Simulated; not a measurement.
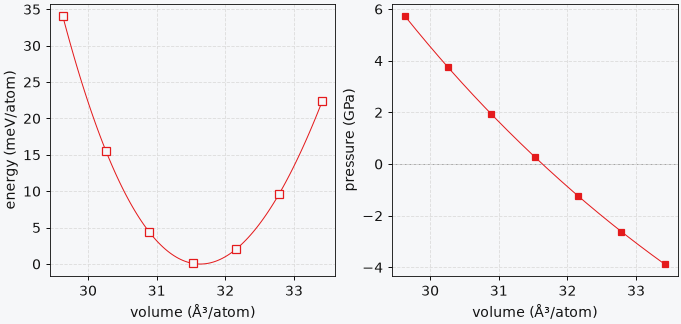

Computed with an electronic-structure code: all-electron LAPW DFT, no spin polarisation; energies at scaled volumes of the given cell, shape and fractions fixed, counted from the fit's minimum, third-order Birch-Murnaghan fit. Level: PBEsol.

k mesh 12×12×2; occupations Fermi–Dirac; smearing width 0.05 eV; potentials all electron LAPW, scalar relativistic; program settings basis error eV/atom 0.002.

Cell as given: a = 2.456 Å, b = 2.456 Å, c = 24.134 Å, α = 90.00°, β = 90.00°, γ = 120.00°; 4 atoms.

Figure. Energy and pressure against volume for C, space group P-3m1 (No. 164).

A third-order Birch–Murnaghan fit gives V0 = 31.64 Å³/atom, B0 = 78 GPa and B′ = 3.5. The energy is 34.07 meV/atom at volume 29.63 Å³/atom and 22.41 meV/atom at 33.42 Å³/atom; the lowest computed point is at volume 31.52 Å³/atom (0.10 meV/atom). The pressure falls from 5.73 GPa at volume 29.63 Å³/atom to −3.87 GPa at 33.42 Å³/atom, and changes sign near 31.64 Å³/atom.

Keep in mind: the atomic fractions, and in a volume scan the shape, are frozen while scaling, which makes layered, chain and framework solids too stiff.

Timing: the PBEsol equation of state behind this (4 atoms in its input) needed 2.4 min (wall time) on 2 threads of Intel Xeon Platinum 8375C (Ice Lake). The host was shared, so the time is rough. The program was a development build.
